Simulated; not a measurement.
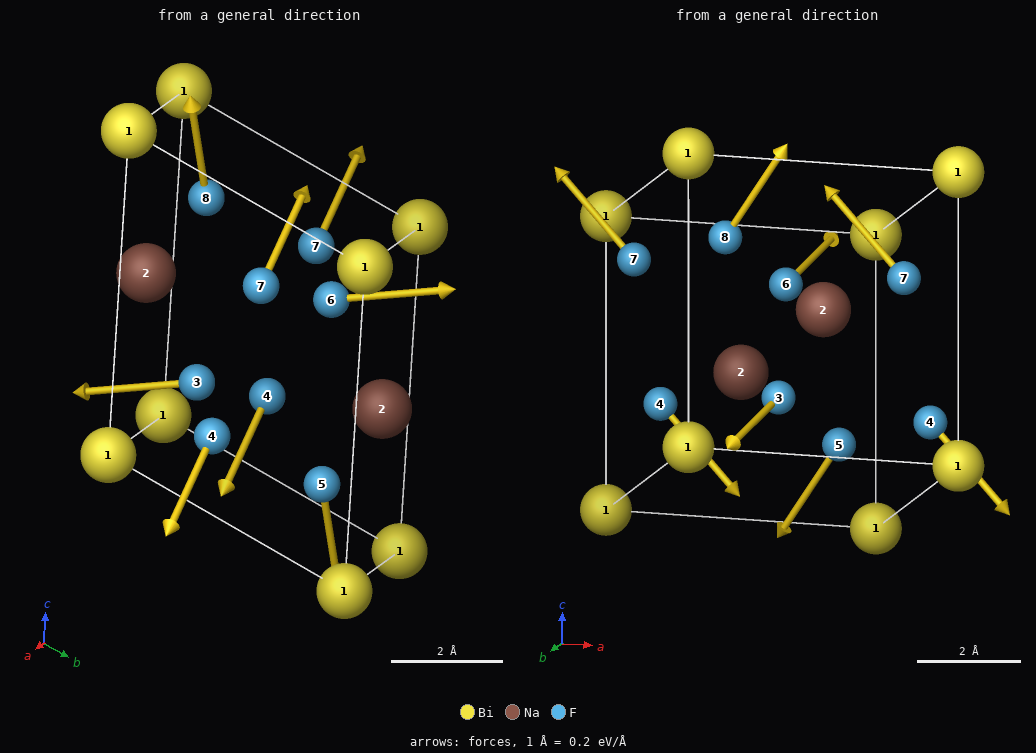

This spheres-only model is shown from two general directions. Lines trace the edges of the simulation cell. The arrows are the computed forces on the atoms.

System: NaBiF₆. Run with DFT, PAW plane waves, r2SCAN and these settings: wavefunction cutoff 500 eV, k-grid 6×6×6, cold smearing of 0.12 eV, no spin polarisation.

### Are the forces small enough to call this converged?

No. The atoms still feel forces of up to about 0.42 eV/Å, far above a usual threshold of 0.01 to 0.03 eV/Å.

Shown is a structure as deposited in the Crystallography Open Database, scaled to 100.2 % of the listed volume, as it stood before any relaxation. It went into a calculation with the program.

The run behind this (8 atoms in its input) took 85 s of wall time on one thread (processor not recorded). The program was a development build.
